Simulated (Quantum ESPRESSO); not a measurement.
## Run report: Ru, density-of-states run (part 2 of 2)

Ru (2 atoms in the cell); Kohn-Sham DFT of a periodic cell, PBEint, spin-orbit coupling, PseudoDojo 0.4 FR PBE stringent, no spin polarisation (Quantum ESPRESSO 7.5); cutoff 1142.88 eV, 9×9×5 k-mesh, cold smearing of 0.1 eV. The structure derives from an entry of the Crystallography Open Database.

Geometry of the input (Å; fractional positions):
```
2.7058  0.0000  0.0000
-1.3529  2.3433  0.0000
0.0000  0.0000  4.2819
Ru 0.6667  0.3333  0.7500
Ru 0.3333  0.6667  0.2500
```

**What the program printed, continued**
```
          k = 0.1111 0.1925 0.1264 (  2406 PWs)   bands (ev):

   -49.3693 -49.3693 -49.2284 -49.2284 -21.6799 -21.6799 -21.3680 -21.3680
   -18.4862 -18.4862 -18.0652 -18.0652 -18.0043 -18.0043 -17.8152 -17.8152
    17.1405  17.1405  18.4317  18.4317  19.9352  19.9352  20.1709  20.1709
    20.9192  20.9192  21.4543  21.4543  21.7973  21.7973  22.2919  22.2919
    22.9827  22.9827  23.0516  23.0516  25.0412  25.0412  27.9693  27.9693
    35.7236  35.7236  39.5129  39.5129  41.0316  41.0316  41.4017  41.4017

          k = 0.1111 0.1925 0.2528 (  2397 PWs)   bands (ev):

   -49.3261 -49.3261 -49.2723 -49.2723 -21.5818 -21.5818 -21.4626 -21.4626
   -18.3414 -18.3414 -18.1577 -18.1577 -17.9895 -17.9895 -17.8944 -17.8944
    17.9816  17.9816  18.7877  18.7877  19.4499  19.4499  19.9838  19.9838
    20.5193  20.5193  21.2122  21.2122  21.5935  21.5935  21.9336  21.9336
    23.7282  23.7282  24.1513  24.1513  24.5918  24.5918  25.8784  25.8784
    38.5931  38.5931  39.3698  39.3698  40.9014  40.9014  41.9161  41.9162

          k = 0.1111 0.3208 0.0000 (  2376 PWs)   bands (ev):

   -49.3328 -49.3328 -49.1973 -49.1973 -21.7352 -21.7352 -21.4562 -21.4562
   -18.5271 -18.5271 -18.2160 -18.2160 -18.1439 -18.1439 -17.8604 -17.8604
    17.9612  17.9612  18.4803  18.4803  19.3421  19.3421  19.6638  19.6638
    20.8397  20.8397  21.3131  21.3131  22.0784  22.0784  22.9158  22.9158
    23.5415  23.5415  24.3575  24.3575  25.3082  25.3082  32.2129  32.2129
    33.5998  33.5998  36.8588  36.8588  38.5490  38.5490  40.1838  40.1838

          k = 0.1111 0.3208 0.1264 (  2384 PWs)   bands (ev):

   -49.3200 -49.3200 -49.2103 -49.2103 -21.7105 -21.7105 -21.4845 -21.4845
   -18.4996 -18.4996 -18.2173 -18.2173 -18.1483 -18.1483 -17.8791 -17.8791
    17.9539  17.9539  18.7195  18.7195  19.2189  19.2189  19.8621  19.8621
    20.7428  20.7428  21.4657  21.4657  21.8075  21.8075  22.9992  22.9992
    23.9034  23.9034  24.0365  24.0365  25.2642  25.2642  29.6794  29.6794
    35.9630  35.9630  37.4633  37.4633  39.0675  39.0675  40.2115  40.2115

          k = 0.1111 0.3208 0.2528 (  2392 PWs)   bands (ev):

   -49.2862 -49.2862 -49.2444 -49.2444 -21.6438 -21.6438 -21.5571 -21.5571
   -18.4298 -18.4298 -18.2997 -18.2997 -18.0685 -18.0685 -17.9412 -17.9412
    18.1524  18.1524  18.6670  18.6670  19.3730  19.3730  20.1072  20.1072
    20.6339  20.6339  21.2325  21.2325  21.9045  21.9045  22.6987  22.6987
    24.3576  24.3576  24.6588  24.6588  25.0777  25.0777  26.9173  26.9173
    37.9425  37.9425  39.1659  39.1659  39.5739  39.5739  40.4699  40.4699

          k = 0.1111 0.4491 0.0000 (  2379 PWs)   bands (ev):

   -49.2793 -49.2793 -49.1913 -49.1913 -21.7432 -21.7432 -21.5810 -21.5810
   -18.5016 -18.5016 -18.3469 -18.3469 -18.2745 -18.2745 -17.9449 -17.9449
    17.9699  17.9699  18.4121  18.4121  18.4802  18.4802  20.5974  20.5974
    20.6751  20.6751  21.6329  21.6329  21.8530  21.8530  24.1691  24.1691
    24.7874  24.7874  25.3996  25.3996  26.2988  26.2988  32.5884  32.5884
    34.4012  34.4012  34.7694  34.7694  36.4086  36.4086  38.8809  38.8810

          k = 0.1111 0.4491 0.1264 (  2368 PWs)   bands (ev):

   -49.2709 -49.2709 -49.1997 -49.1997 -21.7321 -21.7321 -21.6005 -21.6005
   -18.5167 -18.5167 -18.3803 -18.3803 -18.2104 -18.2104 -17.9486 -17.9486
    17.7778  17.7778  18.2253  18.2253  19.3074  19.3074  19.7555  19.7555
    20.8102  20.8102  21.8303  21.8303  22.4586  22.4586  23.9982  23.9982
    24.6921  24.6921  25.0712  25.0712  26.3744  26.3744  30.6757  30.6757
    34.3417  34.3417  36.5422  36.5422  37.2264  37.2264  38.8510  38.8510

          k = 0.1111 0.4491 0.2528 (  2380 PWs)   bands (ev):

   -49.2489 -49.2489 -49.2217 -49.2217 -21.6986 -21.6986 -21.6474 -21.6474
   -18.5287 -18.5287 -18.4253 -18.4253 -18.1049 -18.1049 -17.9780 -17.9780
    17.7502  17.7502  18.2547  18.2547  19.1015  19.1015  19.7728  19.7728
    21.2734  21.2734  22.1856  22.1856  22.7853  22.7853  23.0840  23.0840
    24.7639  24.7639  25.4359  25.4359  26.5253  26.5253  28.0999  28.0999
    35.3021  35.3021  36.5208  36.5209  39.0755  39.0755  39.7195  39.7195

          k = 0.1111 0.5774 0.0000 (  2378 PWs)   bands (ev):

   -49.2533 -49.2533 -49.1938 -49.1938 -21.7354 -21.7354 -21.6434 -21.6434
   -18.4619 -18.4619 -18.4462 -18.4462 -18.2968 -18.2968 -17.9852 -17.9852
    17.7653  17.7653  18.0874  18.0874  18.4785  18.4785  20.5403  20.5403
    21.3131  21.3131  21.4427  21.4427  22.1469  22.1469  25.0715  25.0715
    25.1545  25.1545  25.4425  25.4425  28.1074  28.1074  30.0657  30.0657
    34.9291  34.9291  35.4210  35.4210  36.1733  36.1733  38.3056  38.3056

          k = 0.1111 0.5774 0.1264 (  2364 PWs)   bands (ev):

   -49.2476 -49.2476 -49.1994 -49.1994 -21.7321 -21.7321 -21.6568 -21.6568
   -18.5167 -18.5167 -18.4586 -18.4586 -18.2176 -18.2176 -17.9823 -17.9823
    17.5955  17.5955  17.9654  17.9654  19.3511  19.3511  19.7678  19.7678
    20.5849  20.5849  22.2975  22.2975  22.8684  22.8684  24.5684  24.5684
    25.0573  25.0573  25.4029  25.4029  27.8152  27.8152  29.7428  29.7428
    34.6301  34.6301  35.2164  35.2164  36.3752  36.3752  38.8096  38.8097

          k = 0.1111 0.5774 0.2528 (  2371 PWs)   bands (ev):

   -49.2327 -49.2327 -49.2143 -49.2143 -21.7179 -21.7179 -21.6873 -21.6873
   -18.5711 -18.5711 -18.4747 -18.4747 -18.1119 -18.1119 -17.9930 -17.9930
    17.5702  17.5702  18.0876  18.0876  18.9907  18.9907  19.5876  19.5876
    21.2110  21.2110  22.7366  22.7366  23.1657  23.1657  23.7808  23.7808
    25.0072  25.0072  25.3761  25.3761  27.7555  27.7555  28.8083  28.8083
    34.2662  34.2662  34.4196  34.4196  38.4532  38.4532  39.7018  39.7018

          k = 0.2222 0.3849 0.0000 (  2377 PWs)   bands (ev):

   -49.2838 -49.2838 -49.1912 -49.1912 -21.7429 -21.7429 -21.5649 -21.5649
   -18.4851 -18.4851 -18.3428 -18.3428 -18.2564 -18.2564 -17.9722 -17.9722
    18.5736  18.5736  18.7469  18.7469  18.9897  18.9897  19.4004  19.4004
    20.4837  20.4837  21.6517  21.6517  21.7740  21.7740  23.3787  23.3787
    24.8267  24.8267  25.2374  25.2374  26.3403  26.3403  33.8868  33.8868
    34.6779  34.6779  34.7337  34.7337  35.1335  35.1335  39.5912  39.5912

          k = 0.2222 0.3849 0.1264 (  2378 PWs)   bands (ev):

   -49.2750 -49.2750 -49.2000 -49.2000 -21.7299 -21.7299 -21.5856 -21.5856
   -18.5082 -18.5082 -18.3420 -18.3420 -18.2262 -18.2262 -17.9692 -17.9692
    18.4310  18.4310  18.7081  18.7081  19.1729  19.1729  19.4793  19.4793
    21.0319  21.0319  21.2838  21.2838  21.6480  21.6480  23.4537  23.4537
    24.4757  24.4757  25.1440  25.1440  26.6297  26.6297  31.1347  31.1347
    35.2720  35.2720  35.7165  35.7165  37.3896  37.3896  39.3720  39.3723

          k = 0.2222 0.3849 0.2528 (  2386 PWs)   bands (ev):

   -49.2519 -49.2519 -49.2232 -49.2232 -21.6922 -21.6922 -21.6357 -21.6357
   -18.5285 -18.5285 -18.3749 -18.3749 -18.1428 -18.1428 -17.9820 -17.9820
    18.3534  18.3534  18.4172  18.4172  19.6520  19.6520  20.3096  20.3096
    20.5162  20.5162  21.0552  21.0552  21.7963  21.7963  22.7574  22.7574
    24.8283  24.8283  25.4896  25.4896  26.9589  26.9589  28.3853  28.3853
    36.7809  36.7809  37.0361  37.0361  38.4848  38.4848  39.0253  39.0254

          k = 0.2222 0.5132 0.0000 (  2379 PWs)   bands (ev):

   -49.2428 -49.2428 -49.1961 -49.1961 -21.7323 -21.7323 -21.6517 -21.6517
   -18.4511 -18.4511 -18.4119 -18.4119 -18.3159 -18.3159 -18.0775 -18.0775
    18.1144  18.1144  18.6412  18.6412  19.0225  19.0225  20.2603  20.2603
    20.4968  20.4968  21.2491  21.2491  22.2397  22.2397  24.2512  24.2512
    25.1609  25.1609  25.2095  25.2095  28.4849  28.4849  31.3477  31.3477
    33.3292  33.3292  35.7141  35.7141  37.0333  37.0333  39.1497  39.1497

          k = 0.2222 0.5132 0.1264 (  2380 PWs)   bands (ev):

   -49.2383 -49.2383 -49.2005 -49.2005 -21.7299 -21.7299 -21.6642 -21.6642
   -18.5317 -18.5317 -18.4082 -18.4082 -18.2498 -18.2498 -18.0513 -18.0513
    18.0946  18.0946  18.8385  18.8385  19.2365  19.2365  19.6544  19.6544
    20.6476  20.6476  21.4703  21.4703  22.2726  22.2726  24.1550  24.1550
    24.4750  24.4750  25.3656  25.3656  28.7791  28.7791  31.2168  31.2168
    34.0328  34.0328  34.7161  34.7161  36.9595  36.9595  39.1298  39.1298

          k = 0.2222 0.5132 0.2528 (  2367 PWs)   bands (ev):

   -49.2266 -49.2266 -49.2121 -49.2121 -21.7201 -21.7201 -21.6902 -21.6902
   -18.6012 -18.6012 -18.4205 -18.4205 -18.1839 -18.1839 -18.0107 -18.0107
    18.2132  18.2132  18.6856  18.6856  19.3723  19.3723  19.9617  19.9617
    20.5340  20.5340  21.4279  21.4279  22.4438  22.4438  22.9433  22.9433
    24.7977  24.7977  25.3576  25.3576  29.3775  29.3775  30.3512  30.3512
    34.5135  34.5135  35.6271  35.6271  36.0292  36.0292  37.8278  37.8278

          k = 0.3333 0.5774 0.0000 (  2400 PWs)   bands (ev):

   -49.2132 -49.2132 -49.2132 -49.2132 -21.7038 -21.7038 -21.7017 -21.7017
   -18.4594 -18.4594 -18.4137 -18.4137 -18.2627 -18.2627 -18.1987 -18.1987
    18.0085  18.0085  19.2604  19.2604  19.2801  19.2801  19.8047  19.8047
    20.7135  20.7135  20.8226  20.8226  22.5427  22.5427  24.5820  24.5820
    24.7224  24.7224  25.0975  25.0975  30.6209  30.6209  30.8108  30.8108
    30.8830  30.8830  37.5754  37.5754  39.1351  39.1352  39.3615  39.3615

          k = 0.3333 0.5774 0.1264 (  2376 PWs)   bands (ev):

   -49.2131 -49.2131 -49.2131 -49.2131 -21.7110 -21.7110 -21.7050 -21.7050
   -18.5492 -18.5492 -18.3998 -18.3998 -18.2498 -18.2498 -18.1191 -18.1191
    18.3177  18.3177  19.1192  19.1192  19.1625  19.1625  19.8339  19.8339
    20.7808  20.7808  20.8117  20.8117  22.4308  22.4308  24.1903  24.1903
    24.7230  24.7230  24.7887  24.7887  31.0989  31.0989  31.1790  31.1790
    31.6195  31.6195  36.5609  36.5609  36.9920  36.9920  37.1374  37.1374

          k = 0.3333 0.5774 0.2528 (  2349 PWs)   bands (ev):

   -49.2131 -49.2131 -49.2130 -49.2130 -21.7260 -21.7260 -21.7070 -21.7070
   -18.6303 -18.6303 -18.4060 -18.4060 -18.2291 -18.2291 -18.0257 -18.0257
    18.9094  18.9094  18.9712  18.9712  19.0893  19.0893  19.7290  19.7290
    20.8243  20.8243  20.8911  20.8911  22.2938  22.2938  22.8436  22.8436
    24.8513  24.8513  24.8834  24.8834  31.7935  31.7935  31.9043  31.9043
    33.4292  33.4292  35.1043  35.1043  35.3293  35.3293  35.4230  35.4230

     the Fermi energy is    23.7363 ev

!    total energy              =    -403.73600685 Ry
     estimated scf accuracy    <          1.2E-11 Ry
     smearing contrib. (-TS)   =      -0.00009732 Ry
     internal energy E=F+TS    =    -403.73590954 Ry

     The total energy is F=E-TS. E is the sum of the following terms:
     one-electron contribution =     -64.46164737 Ry
     hartree contribution      =      56.39831470 Ry
     xc contribution           =     -67.68816398 Ry
     ewald contribution        =    -327.98441289 Ry

     convergence has been achieved in   8 iterations

     Forces acting on atoms (cartesian axes, Ry/au):

     atom    1 type  1   force =     0.00000000   -0.00000000    0.00000000
     atom    2 type  1   force =     0.00000000    0.00000000    0.00000000

     Total force =     0.000000     Total SCF correction =     0.000000

     Computing stress (Cartesian axis) and pressure

          total   stress  (Ry/bohr**3)                   (kbar)     P=      -35.90
  -0.00025240  -0.00000000   0.00000000          -37.13       -0.00        0.00
   0.00000000  -0.00025240  -0.00000000            0.00      -37.13       -0.00
   0.00000000   0.00000000  -0.00022734            0.00        0.00      -33.44

=------------------------------------------------------------------------------=
   JOB DONE.
=------------------------------------------------------------------------------=
```

**File nscf.out**
```
This program is part of the open-source Quantum ESPRESSO suite
     for quantum simulation of materials; please cite
         "P. Giannozzi et al., J. Phys.:Condens. Matter 21 395502 (2009);
         "P. Giannozzi et al., J. Phys.:Condens. Matter 29 465901 (2017);
         "P. Giannozzi et al., J. Chem. Phys. 152 154105 (2020);
          URL
     in publications or presentations arising from this work. More details at

     IMPORTANT: XC functional enforced from input :
     Exchange-correlation= XC-000I-000I-060L-062L-000I-000I
                           (   0   0  60  62   0   0   0)
     Any further DFT definition will be discarded
     Please, verify this is what you really want

     Atomic positions and unit cell read from directory:
     ./tmp/pwscf.save/

     [opt_tetra]  Optimized tetrahedron method is used.

     G-vector sticks info
     --------------------
     sticks:   dense  smooth     PW     G-vecs:    dense   smooth      PW
     Sum         595     595    187                18953    18953    3115

     Using Slab Decomposition

     bravais-lattice index     =            4
     lattice parameter (alat)  =       5.1132  a.u.
     unit-cell volume          =     183.2125 (a.u.)^3
     number of atoms/cell      =            2
     number of atomic types    =            1
     number of electrons       =        32.00
     number of Kohn-Sham states=           48
     kinetic-energy cutoff     =      84.0000  Ry
     charge density cutoff     =     336.0000  Ry
     Exchange-correlation= XC-000I-000I-060L-062L-000I-000I
                           (   0   0  60  62   0   0   0)
     Non magnetic calculation with spin-orbit

     celldm(1)=   5.113221  celldm(2)=   0.000000  celldm(3)=   1.582489
     celldm(4)=   0.000000  celldm(5)=   0.000000  celldm(6)=   0.000000

     crystal axes: (cart. coord. in units of alat)
               a(1) = (   1.000000   0.000000   0.000000 )
               a(2) = (  -0.500000   0.866025   0.000000 )
               a(3) = (   0.000000   0.000000   1.582489 )

     reciprocal axes: (cart. coord. in units 2 pi/alat)
               b(1) = (  1.000000  0.577350 -0.000000 )
               b(2) = (  0.000000  1.154701  0.000000 )
               b(3) = (  0.000000 -0.000000  0.631916 )

     PseudoPot. # 1 for Ru read from file:
     Ru.upf
     Pseudo is Norm-conserving + core correction, Zval = 16.0
     Generated using ONCVPSP code by D. R. Hamann
     Using radial grid of 1584 points, 10 beta functions with:
                l(1) =   0
                l(2) =   0
                l(3) =   1
                l(4) =   1
                l(5) =   1
                l(6) =   1
                l(7) =   2
                l(8) =   2
                l(9) =   2
               l(10) =   2

     atomic species   valence    mass     pseudopotential
     Ru               16.00   101.07000     Ru( 1.00)

     24 Sym. Ops., with inversion, found (12 have fractional translation)

   Cartesian axes

     site n.     atom                  positions (alat units)
         1        Ru     tau(   1) = (   0.5000000   0.2886751   1.1868671  )
         2        Ru     tau(   2) = (   0.0000000   0.5773503   0.3956224  )

     number of k points=   120 (tetrahedron method)

     Number of k-points >= 100: set verbosity='high' to print them.

     Dense  grid:    18953 G-vectors     FFT dimensions: (  30,  30,  48)

     WARNING: libxc functional with ID   60 depends
      on external parameters: check the user_guide of
      QE if you need to modify them or to check their
      default values.

     WARNING: libxc functional with ID   62 depends
      on external parameters: check the user_guide of
      QE if you need to modify them or to check their
      default values.

     The potential is recalculated from file :
     ./tmp/pwscf.save/charge-density

     Starting wfcs are   40 randomized atomic wfcs +    8 random wfcs

     Band Structure Calculation
     Davidson diagonalization with overlap

     ethr =  3.13E-11,  avg # of iterations = 29.3

     End of band structure calculation

     Number of k-points >= 100: set verbosity='high' to print the bands.

     the Fermi energy is    23.6479 ev
     (compare with:    23.7363 eV, computed in scf)

=------------------------------------------------------------------------------=
   JOB DONE.
=------------------------------------------------------------------------------=
```

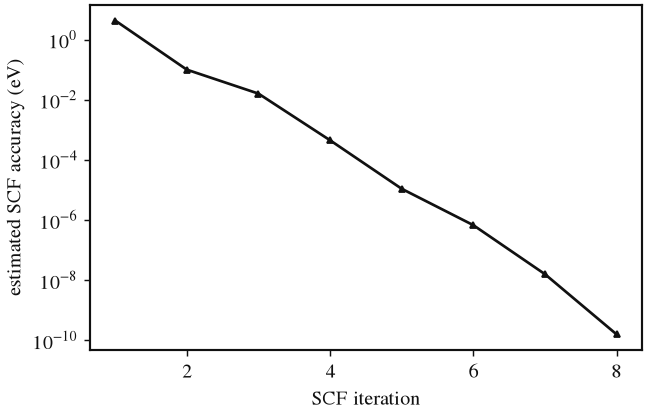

**Figure 1.** Convergence of the self-consistent field: estimated SCF accuracy against the iteration. The field takes 8 iterations in all.

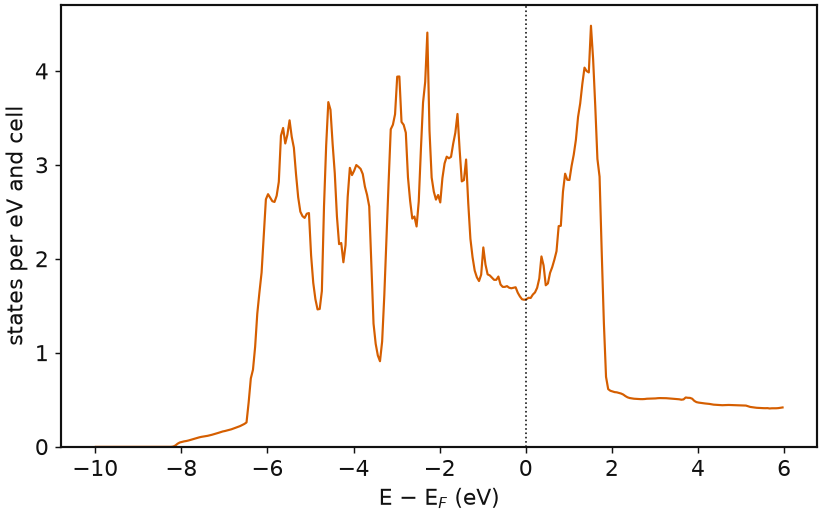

**Figure 2.** Density of states from the levels on the mesh of the run, whose fine structure reflects that mesh, with energies from the Fermi level of the run. At the top of the window the curve may fall because the computed bands end.

**Summary**

- outcome: converged
- space group (tolerance 0.01 Å): P6₃/mmc (194)
- electrons treated: 32
- free energy: −5493.1082 eV
- Fermi energy: 23.736 eV
- gap on the k-point mesh: none (metallic)
- pressure: −3.59 GPa
- largest force (length of the vector): under 0.001 eV/Å
- hardware: 1 thread of Arm Neoverse V1, 24 GiB of memory available, shared host
- wall time: 6.2 min
- peak memory: 0.46 GiB

The record of the run, not the program, notes: potentials made for another functional. Points of doubt noted for this run: potentials made for another functional.
